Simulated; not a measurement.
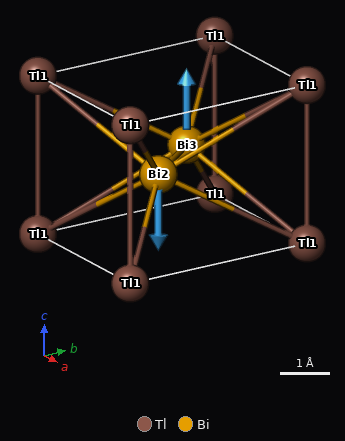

Normal modes of crystalline TlBi2, at the zone centre. The optical levels lie at 27, 31, 55 (×2), 80 (×2) cm⁻¹. One mode is drawn. The blue arrows give the relative displacements of the atoms. Style: ball-and-stick. Shown: the cell of the calculation, slightly off an axis.

The calculation used an electronic-structure code, DFT LDA, scalar-relativistic, plane waves, PAW. (plane-wave cutoff 420 eV; k-point mesh 12 × 12 × 12; occupations fermi dirac; smearing width 0.15 eV; no spin polarisation)

The frequencies depend somewhat on the k-mesh and the smearing.

**To which level does it belong?**

The level at 27 cm⁻¹. This is the B₁g mode, the lowest optical level, silent by symmetry (neither infrared- nor Raman-active). The Tl atoms stay at rest; all motion is along c; atoms of one kind move against one another, with no net shift of their sublattice.

Run time: the LDA phonon run behind this took 5.8 min of wall time on one thread of Arm Neoverse V1, with a peak memory of 2.1 GiB. The host was shared, and the program was a development build.
